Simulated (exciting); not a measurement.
# A series of single points on Ca

System: Ca (1 atom in the cell).
Method: Kohn-Sham DFT of a periodic cell, PBEsol, all-electron LAPW+lo, shipped species files, no spin polarisation (exciting sodium).

The 7 runs differ only in the geometry, by an even scaling of the cell at fixed fractional positions. The structure derives from an entry of the Crystallography Open Database.

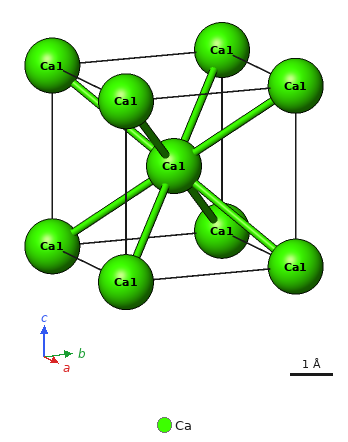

Figure 1. The structure of run 4 (ball-and-stick view of the cell 2 times as large as that of the calculation, set on its symmetry axes, seen slightly off an axis; atoms are numbered from 1 in the order of the input).

**Input of run 4**
```
<input>
  <title>Ca</title>
  <structure speciespath="./" tshift="false">
    <crystal scale="1">
      <basevect>-4.232986519162 4.232986519162 4.232986519162</basevect>
      <basevect>4.232986519162 -4.232986519162 4.232986519162</basevect>
      <basevect>4.232986519162 4.232986519162 -4.232986519162</basevect>
    </crystal>
    <species speciesfile="Ca.xml" rmt="2.2">
      <atom coord="0.000000000000 0.000000000000 0.000000000000"/>
    </species>
  </structure>
  <groundstate do="fromscratch" ngridk="8 8 8" rgkmax="8.5" gmaxvr="14" lmaxapw="10" lmaxmat="10" lmaxvr="8" xctype="GGA_PBE_SOL" stype="Fermi Dirac" swidth="0.00183747" nempty="8" ValenceRelativity="iora*" epsengy="1e-05" epspot="1e-05" maxscl="60" tforce="true" outputlevel="normal"/>
  <properties>
    <chargedensityplot>
      <plot3d>
        <box grid="20 20 20">
          <origin coord="0 0 0"/>
          <point coord="1 0 0"/>
          <point coord="0 1 0"/>
          <point coord="0 0 1"/>
        </box>
      </plot3d>
    </chargedensityplot>
    <elfplot>
      <plot3d>
        <box grid="20 20 20">
          <origin coord="0 0 0"/>
          <point coord="1 0 0"/>
          <point coord="0 1 0"/>
          <point coord="0 0 1"/>
        </box>
      </plot3d>
    </elfplot>
    <exccplot>
      <plot3d>
        <box grid="20 20 20">
          <origin coord="0 0 0"/>
          <point coord="1 0 0"/>
          <point coord="0 1 0"/>
          <point coord="0 0 1"/>
        </box>
      </plot3d>
    </exccplot>
  </properties>
</input>
```

Command:
```bash
OMP_NUM_THREADS=1 exciting_smp
```

Lattice vectors (Å) and fractional positions of run 4:
```
  -2.240000    2.240000    2.240000
   2.240000   -2.240000    2.240000
   2.240000    2.240000   -2.240000
Ca  0.000000  0.000000  0.000000
```

Run 2 has the same physical settings and fractional positions; its lattice vectors (Å) are:
```
  -2.209726    2.209726    2.209726
   2.209726   -2.209726    2.209726
   2.209726    2.209726   -2.209726
```

**Results, with one run withheld**

| run | volume per atom (Å³) | free energy per atom, from the lowest run given (meV) |
| --- | --- | --- |
| 1 | 42.260 | 0.00 |
| 2 | 43.159 | ? |
| 3 | 44.059 | 10.90 |
| 4 | 44.958 | 18.87 |
| 5 | 45.857 | 28.20 |
| 6 | 46.756 | 38.71 |
| 7 | 47.655 | 50.37 |

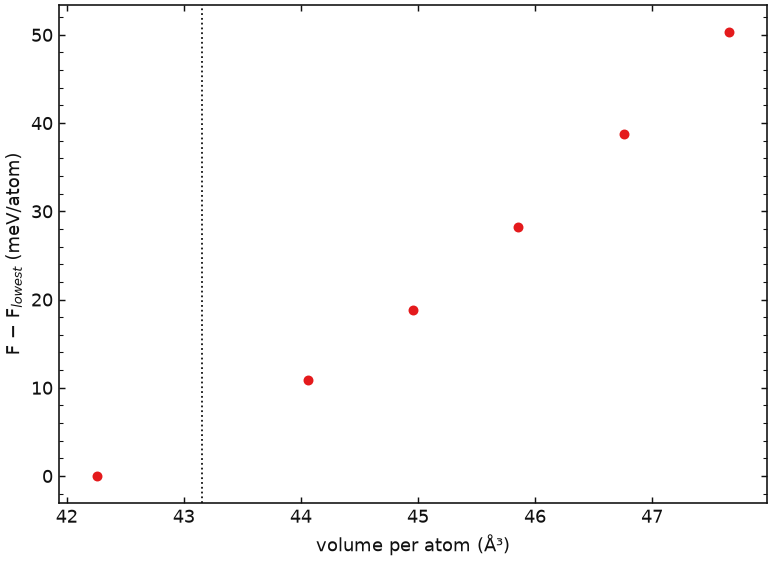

Figure 2. Free energy per atom of the runs given; the dotted line marks run 2.

Estimate the energy of run 2 from the others.

A cubic polynomial in V^(−2/3) (the Birch–Murnaghan form), fitted to the 6 runs given, misses them by at most 0.03 meV per atom. With x = V^(−2/3) − 0.07881 Å⁻², it reads F = 21.226 − 8641.7 x + 7.5147e+05 x² + 3.9038e+06 x³ (meV per atom). At run 2 it gives 4.55 meV per atom, and the run itself gives 4.71. The fit has no minimum inside this range.

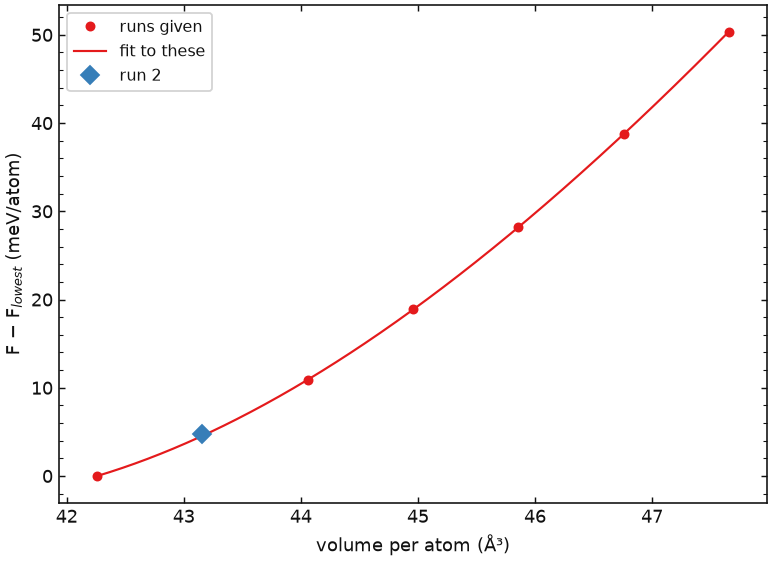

Figure 3. The fit and the withheld run.

**Some lines of the output (run 2)**
```
[...]
 Total energy                               :      -679.54825354
 Fermi energy                               :         0.11717738
 DOS at Fermi energy (states/Ha/cell)       :        45.41089825
 Absolute change in total energy   (target) :  0.494001E-04  ( 0.100000E-04)
 Total energy                               :      -679.54825915
 Fermi energy                               :         0.11717735
 DOS at Fermi energy (states/Ha/cell)       :        45.41089939
 Absolute change in total energy   (target) :  0.560873E-05  ( 0.100000E-04)
 Total energy                               :      -679.54825843
 Fermi energy                               :         0.11717736
 DOS at Fermi energy (states/Ha/cell)       :        45.41090306
 Absolute change in total energy   (target) :  0.718178E-06  ( 0.100000E-04)
 Total energy                               :      -679.54825848
 DOS at Fermi energy (states/Ha/cell)       :        45.41090271
```

Wall time of the runs: PBEsol equation of state (6 runs), 63 to 74 s each; PBEsol single point, 96 s. They ran on one thread of Intel Xeon at 2.5 GHz (Skylake/Cascade Lake). The times give a sense of scale, and aren't a controlled comparison. The hosts were shared with other jobs.
